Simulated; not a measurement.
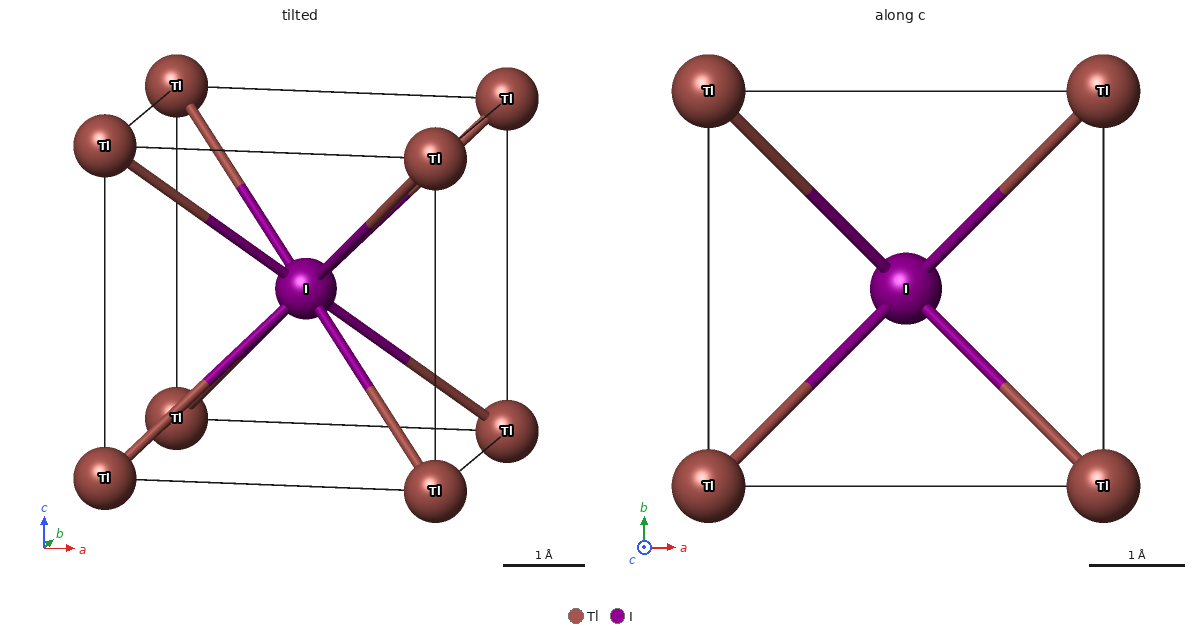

A ball-and-stick picture of a crystal structure, seen slightly off an axis and along the c axis. The box is the conventional unit cell; atoms on or close to its faces, edges and corners are drawn wherever they repeat. Cell: a = 4.20 Å, b = 4.20 Å, c = 4.20 Å, α = 90.00°, β = 90.00°, γ = 90.00°.

The cell started as a structure as deposited in the Crystallography Open Database. Earlier steps of the study may have refined or changed the cell and positions. It was the input of a calculation with the program.

Question: Give a description of the structure.

Answer: The compound is TlI. It is primitive cubic, space group Pm-3m (No. 221). In terms of structure types, this is caesium chloride (CsCl, B2) type. Counting shared atoms by their share gives 1 Tl, 1 I, or 2 atoms. Neighbours within bonding distance: Tl 8 and I 8.

The calculation: unnamed code, DFT LDA, scalar-relativistic, plane waves, PAW, with wavefunction cutoff 420 eV, a 6×6×6 mesh of k-points, Gaussian smearing of 0.02 eV, no spin polarisation.

Question: How large a gap does the method give, if there is one?

Answer: A semiconductor at this level, with a gap of 1.46 eV, indirect.

Question: What charge does Bader's analysis assign to each element?

Answer: Tl +0.54 e; I -0.54 e.

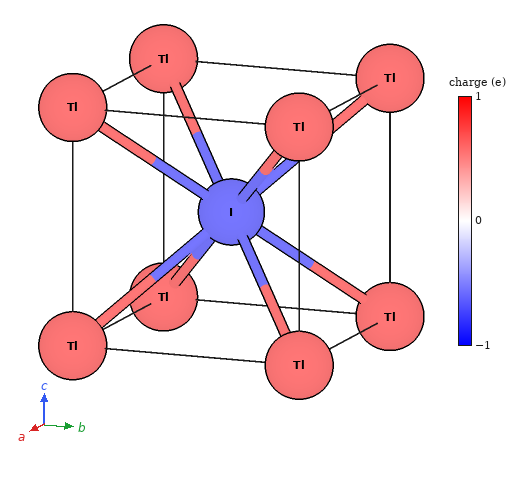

The atoms coloured by those charges. The run's cell of 2 atoms is drawn.

Question: Is the structure relaxed at this level of theory?

Answer: No. All forces vanish to within 0.01 eV/Å. The pressure is -2.1 GPa, so the cell would contract.

The LDA single point behind this (2 atoms in its input) took 13 s (wall time) on one thread of Arm Neoverse V1. The command was `dft run input.yaml --threads 1 --pin off --max-ram 2560MiB --backend cpu --events-out ev --progress --plain --runs-dir out`. The host was shared, and the program was a development build.
